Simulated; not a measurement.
# TiAl: what the fields show

The calculation's input:

```
crystal:
  lattice:
    - [2.8685970537, 0.0, 0.0]
    - [-1.4342985268, 2.4842779217, 0.0]
    - [0.0, 0.0, 4.6338675686]
  atoms:
    - { symbol: Ti, position: [0.0, 0.0, -0.0152053666] }
    - { symbol: Al, position: [0.3333333333, 0.6666666667, 0.5269753069] }
basis:
  ecutwfc: 500
kpoints:
  mp_grid: { grid: [24, 24, 14] }
hamiltonian:
  xc: r2scan
scf:
  occupations: { method: gaussian, width: 0.15 }
output:
  forces: true
  stress: true
  eigenvalues: true
  write_density: true
  write_potential: true
  elf: true
  volumetric_format: npy
```

Launched as:

```sh
dft run input.yaml --threads 2 --pin off --max-ram 5120MiB --backend cpu --events-out ev --progress --plain --runs-dir out
```

Below, planes, directions and counts refer to the conventional cell (a = 2.87 Å, b = 2.87 Å, c = 4.63 Å, α = 90.00°, β = 90.00°, γ = 120.00°).

Space group P3m1; a cell that goes back to a database of computed crystals (as listed there, or changed since), not necessarily the ambient phase; not relaxed (largest force 1.6 eV/Å); computed without spin polarisation.

Computed with an electronic-structure code, DFT r2SCAN, scalar-relativistic, plane waves, PAW.

In a PAW calculation such maps are meaningful between the atoms, not at the nuclei.

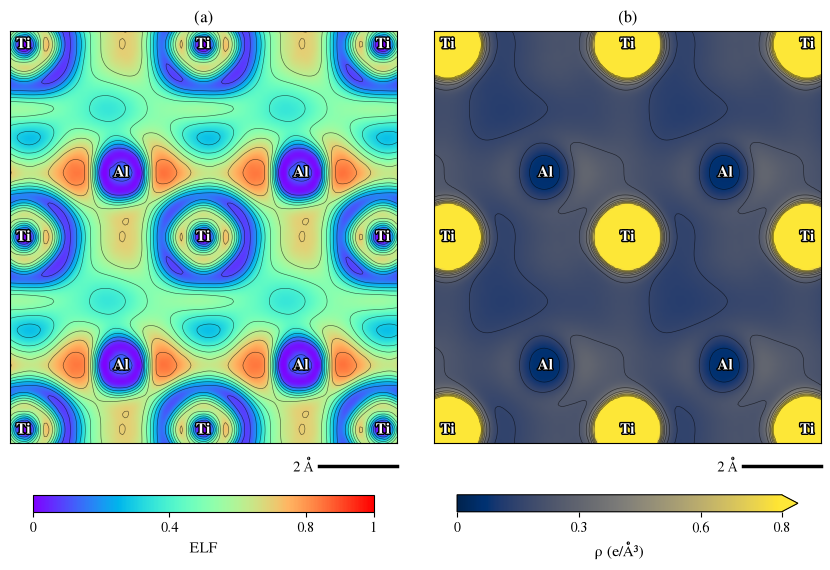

Figure 1. (a) ELF; (b) valence electron density on the (110) plane of the conventional cell.

### Interpret the plot.

The section cuts through Ti and Al sites. Ti–Al (2.69 Å): the density is about 0.24 e/Å³ at the midpoint; the ELF is about 0.35 at the midpoint. Ti–Al (3.01 Å): ρ is about 0.17 e/Å³ halfway; the ELF is about 0.45 at the midpoint. Between the atoms the lowest density in this plane is 0.13 e/Å³. The ELF has a maximum of about 0.70 in the space between the atoms, on no atom or two-centre bond. The features right at Ti lie inside the PAW spheres, where the map follows smoothed inner orbitals and isn't to be read closely.

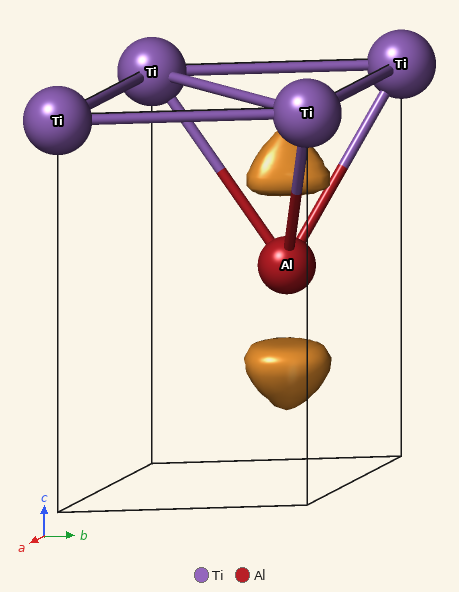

Figure 2. Isosurface of the electron localisation function at 0.75 (orange), seen slightly off an axis. Core shells and regions of very low density are left out. Sticks mark near contacts.

### Describe the localisation domains.

At this value the surface marks out two pockets between the atoms, centred on no nucleus (multi-centre or interstitial), counted in one cell of 2 atoms. Any copies at cell faces, edges or corners count once. Along the contacts the grid gives the following. Ti–Ti (2.87 Å): the ELF is about 0.30 at the midpoint; no shared electron pair shows on this line.

### Does the calculation give a band gap?

It is metallic or semimetallic at this level of theory: no gap opens.

Run time: the r2SCAN single point behind this (2 atoms in its input) took 33 s of wall time on 2 threads of Intel Xeon Platinum 8259CL (Skylake/Cascade Lake), with a peak memory of 0.87 GiB. The host was shared with other jobs. The program was a development build.
